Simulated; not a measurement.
Consider Sn$_{16}$O$_{15}$F (cell with a defect).

Input

```
crystal:
  lattice:
    - [0.0, -7.7365256454, 5.0662400767]
    - [0.0, 7.7365256454, 5.0662400767]
    - [-7.7365256454, 0.0, -5.0662400767]
  atoms:
    - { symbol: Sn, position: [0.4893878442, 0.2393878442, 0.5], spin: 0.2 }
    - { symbol: Sn, position: [0.2393878442, 0.4893878442, 0.5] }
    - { symbol: Sn, position: [0.7393878442, 0.9893878442, 0.5] }
    - { symbol: Sn, position: [0.9893878442, 0.7393878442, 0.5] }
    - { symbol: Sn, position: [0.7393878442, 0.4893878442, 1.0] }
    - { symbol: Sn, position: [0.9893878442, 0.2393878442, 1.0] }
    - { symbol: Sn, position: [0.4893878442, 0.7393878442, 1.0] }
    - { symbol: Sn, position: [0.2393878442, 0.9893878442, 1.0], spin: 0.2 }
    - { symbol: Sn, position: [0.5106121558, 0.5106121558, 0.25] }
    - { symbol: Sn, position: [0.2606121558, 0.7606121558, 0.25], spin: 0.2 }
    - { symbol: Sn, position: [0.7606121558, 0.2606121558, 0.25] }
    - { symbol: Sn, position: [0.0106121558, 0.0106121558, 0.25], spin: 0.2 }
    - { symbol: Sn, position: [0.7606121558, 0.7606121558, 0.75] }
    - { symbol: Sn, position: [0.0106121558, 0.5106121558, 0.75] }
    - { symbol: Sn, position: [0.5106121558, 0.0106121558, 0.75] }
    - { symbol: Sn, position: [0.2606121558, 0.2606121558, 0.75] }
    - { symbol: F, position: [0.25, 0.0, 0.25], spin: 0.2 }
    - { symbol: O, position: [0.0, 0.25, 0.25] }
    - { symbol: O, position: [0.5, 0.75, 0.25] }
    - { symbol: O, position: [0.75, 0.5, 0.25] }
    - { symbol: O, position: [0.5, 0.25, 0.75] }
    - { symbol: O, position: [0.75, 0.0, 0.75] }
    - { symbol: O, position: [0.25, 0.5, 0.75] }
    - { symbol: O, position: [0.0, 0.75, 0.75] }
    - { symbol: O, position: [0.25, 0.75, 0.0] }
    - { symbol: O, position: [0.0, 0.0, 0.0] }
    - { symbol: O, position: [0.5, 0.5, 0.0] }
    - { symbol: O, position: [0.75, 0.25, 0.0] }
    - { symbol: O, position: [0.5, 0.0, 0.5] }
    - { symbol: O, position: [0.75, 0.75, 0.5] }
    - { symbol: O, position: [0.25, 0.25, 0.5] }
    - { symbol: O, position: [0.0, 0.5, 0.5] }
  host:
    lattice:
      - [3.8682628227, 0.0, 0.0]
      - [0.0, 3.8682628227, 0.0]
      - [0.0, 0.0, 5.0662400767]
    atoms:
      - { symbol: Sn, position: [0.0, 0.5, 0.2287756883] }
      - { symbol: Sn, position: [0.5, 0.0, 0.7712243117] }
      - { symbol: O, position: [0.5, 0.5, 0.0] }
      - { symbol: O, position: [0.0, 0.0, 0.0] }
basis:
  ecutwfc: 420
  xc_grid: 2
kpoints:
  mp_grid: { grid: [3, 3, 3], shift: [0.0, 0.0, 0.0] }
hamiltonian:
  xc: pbe
scf:
  occupations: { method: gaussian, width: 0.02 }
output:
  forces: true
  stress: false
  eigenvalues: true
  populations: true
  charged_corrections:
    defect_position: [0.25, 0.0, 0.25]
    epsilon: [[22.126, 0.0, 0.0], [0.0, 22.126, 0.0], [0.0, 0.0, 11.7743]]
  write_density: true
  write_potential: true
  elf: true
  volumetric_format: npy
magnetization:
  spin_polarized: true
relax:
  adjacent_minimum: "off"
  f_tol: 0.025
  max_steps: 45
```

Command:

```sh
dft run input.yaml --threads 4 --pin off --max-ram 10240MiB --backend cpu --events-out ev --progress --plain --runs-dir out
```

The fields are those of the run's last geometry, not of the input's.

The program warned that a starting moment wasn't kept; spin-polarised, but the moments vanished.

Computed with DFT PBE, scalar-relativistic, plane waves, PAW.

What will maps of the valence pseudo-density and electron localisation function show?

Sn–F (2.42 Å): ρ at the midpoint is about 0.27 e/Å³; the ELF is about 0.10 at the midpoint; no localised pair shows between them.
Sn–O (2.26 Å): the density is about 0.44 e/Å³ at the midpoint; the ELF peaks at about 0.85 in the valence shell of O, 0.6 Å from its nucleus, and is about 0.20 at the midpoint (no localised pair shows between them).
Sn–O (2.29 Å): ρ at the midpoint is about 0.41 e/Å³; the ELF peaks at about 0.85 in the valence shell of O, 0.6 Å from its nucleus, and is about 0.20 at the midpoint (no shared electron pair shows on this line).

Metal or insulator at this level of theory?

It has no gap at the Fermi level at this level of theory.

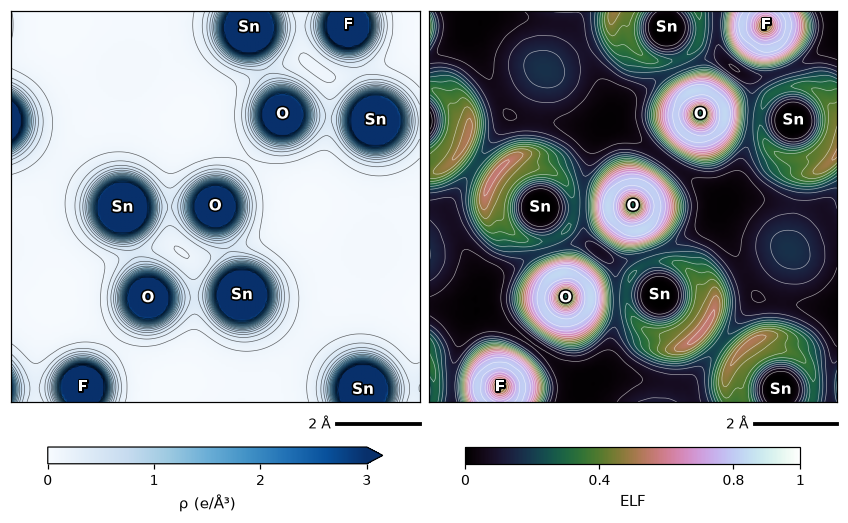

Computed valence pseudo-density and electron localisation function on the (010) plane of the calculation cell, in this order. 

Core electrons are frozen (PAW), and the valence fields are smoothed inside the atomic spheres.

Run time: the PBE relaxation behind this (32 atoms in its input) took 7.4 min (wall time) on 4 threads of Arm Neoverse V1, with a peak memory of 3 GiB. The machine was shared, so the time is rough. The program was a development build.
